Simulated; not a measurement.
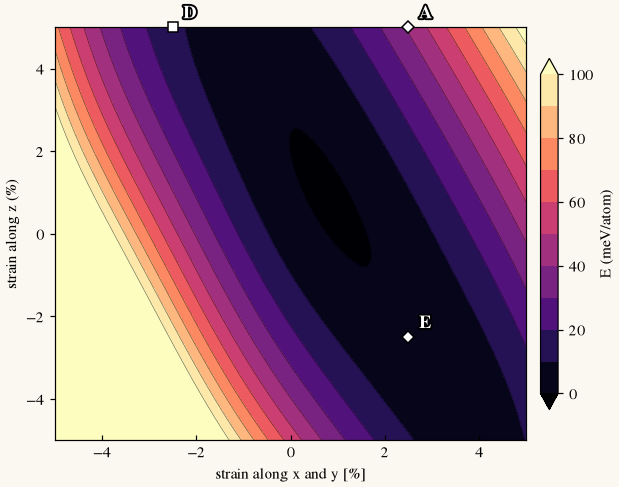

Au (Fm-3m, No. 225; 1 atom in the cell). 
- The cell is strained homogeneously, by one strain along x and y and another along z, with fractional coordinates fixed (x, y and z along the cube axes).
- Coordinates scanned: (1) strain along x and y; (2) strain along z.
- The grid has 5 × 5 points.
- All energies are given in meV/atom relative to the lowest grid point.
- The reference cell is the one listed in the database, not relaxed at this level.
- All numbers below come from an electronic-structure code, DFT r2SCAN, scalar-relativistic, plane waves, PAW. Settings: cutoff 500 eV, k-mesh 20×20×20, gaussian smearing 0.15 eV, no spin polarisation.

In the figure: filled contours, one colour for all values above the top of the scale, lettered points. Between grid points the surface is interpolated.

**Is A the lowest point of the computed grid?**

No. A lies 41 meV/atom above the lowest grid point, which is at strain along x and y = 0.0 %, strain along z = 2.5 %.

**Rank the lettered points by energy, lowest first.**

E (1.7 meV/atom), D (13 meV/atom), A (41 meV/atom).
